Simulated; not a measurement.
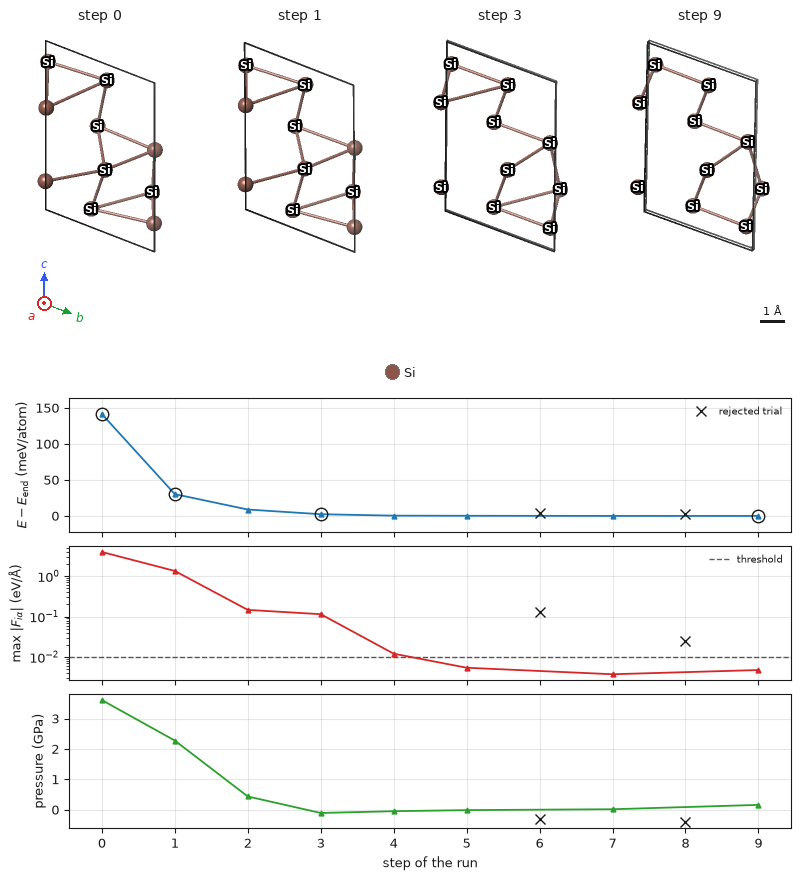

Frames of a relaxation of a crystal of Si (set up in P1), marked on the history of the run. The picture is a ball-and-stick view of the cell of the calculation, seen along the a axis.

Case: a zone-boundary wave of random shape, sigma 0.1 Å; relaxed back.

Level of theory: DFT r2SCAN, scalar-relativistic, plane waves, PAW.

The input:
```yaml
crystal:
  lattice:
    - [2.4503381361, -2.6709151058, 0.0]
    - [-2.4503381361, 0.0, -4.6491148917]
    - [4.9006762722, 5.3418302117, 0.0]
  atoms:
    - { symbol: Si, position: [0.2614383642, -0.0202088113, 0.3478299304] }
    - { symbol: Si, position: [0.2799420704, 0.0202088113, 0.8814798524] }
    - { symbol: Si, position: [0.6901703525, -0.0040306718, 0.1669640352] }
    - { symbol: Si, position: [0.7684492129, 0.0040306718, 0.603726182] }
    - { symbol: Si, position: [0.2230891188, 0.4190583663, 0.1091737979] }
    - { symbol: Si, position: [0.2244339308, 0.4759877327, 0.6145877269] }
    - { symbol: Si, position: [0.755302165, 0.5437491052, 0.3710465518] }
    - { symbol: Si, position: [0.7971747854, 0.5612047958, 0.9051919234] }
basis:
  ecutwfc: 500
kpoints:
  mp_grid: { grid: [10, 8, 6] }
hamiltonian:
  xc: r2scan
scf:
  occupations: { method: gaussian, width: 0.15 }
output:
  forces: true
  stress: true
  eigenvalues: true
  write_density: true
  write_potential: true
  elf: true
  volumetric_format: npy
relax:
  adjacent_minimum: "off"
  f_tol: 0.01
  max_steps: 80
  cell: { stress_tol: 0.1 }
```

Run as
```bash
dft run input.yaml --threads 2 --pin off --max-ram 5120MiB --backend cpu --events-out ev --progress --plain --runs-dir out
```

> Describe the path.

The run was cut off at its time limit before the relaxation converged, so the last structure is only a point on the way. The atom that moves furthest relative to the cell is Si4 (0.47 Å roughly along [−3 −3 1]). The drawn cell changes at constant volume: a 3.625 → 3.642 Å (+0.5 %), b 5.255 → 5.216 Å (−0.7 %), c 7.249 → 7.285 Å (+0.5 %), α 108.4° → 105.4°, β 94.9° → 97.7°, γ 108.4° → 109.7°. Near-neighbour distances that change, for instance: Si4–Si8 3.677 → 3.079 Å, Si4–Si7 3.598 → 3.079 Å, Si1–Si6 3.556 → 3.079 Å, Si1–Si4 2.686 → 3.134 Å. Bond angles that change, for instance: Si3–Si1–Si6 121.3° → 151.2°, Si1–Si4–Si2 177.5° → 147.6°, Si1–Si3–Si5 133.3° → 104.1°. Within 0.06 Å the space group is P1 at the start and Imma at the end; at a tighter tolerance it can be lower. Over 7 accepted moves (9 points after the start) the energy falls by 142 meV per atom. The largest force component goes from 4 to 0.0048 eV/Å. Pressure: 3.61 GPa at the start and 0.16 GPa at the end. The line search rejected the trial steps at points 6, 8 of the run, counted from 0. From step 0 to 1: Si4 moves most (0.17 Å), volume −1.4 %, energy −111 meV per atom. From step 1 to 3: Si4 moves most (0.30 Å), volume +2.0 %, energy −27.9 meV per atom. From step 3 to 9: Si atoms move most (0.14 Å), volume −0.6 %, energy −2.4 meV per atom.

| step | E − E(0), meV/atom | largest force component, eV/Å | pressure, GPa | volume, Å³/atom | note |
| --- | --- | --- | --- | --- | --- |
| 0 | 0.00 | 3.9694 | 3.61 | 15.213 |  |
| 1 | -111.21 | 1.3461 | 2.28 | 14.996 |  |
| 2 | -132.61 | 0.1465 | 0.44 | 15.132 |  |
| 3 | -139.11 | 0.1146 | -0.11 | 15.303 |  |
| 4 | -141.11 | 0.0121 | -0.05 | 15.260 |  |
| 5 | -141.29 | 0.0054 | -0.01 | 15.255 |  |
| 6 | -137.88 | 0.1272 | -0.30 | 15.226 | rejected |
| 7 | -141.48 | 0.0037 | 0.02 | 15.247 |  |
| 8 | -139.42 | 0.0251 | -0.41 | 15.242 | rejected |
| 9 | -141.51 | 0.0048 | 0.16 | 15.210 |  |

Cost: the r2SCAN cell relaxation behind this (8 atoms in its input) was stopped at its time limit after 13 min of wall time on 2 threads of Intel Xeon Platinum 8488C (Sapphire Rapids), with a peak memory of 1.2 GiB. The host was shared, and the program was a development build.
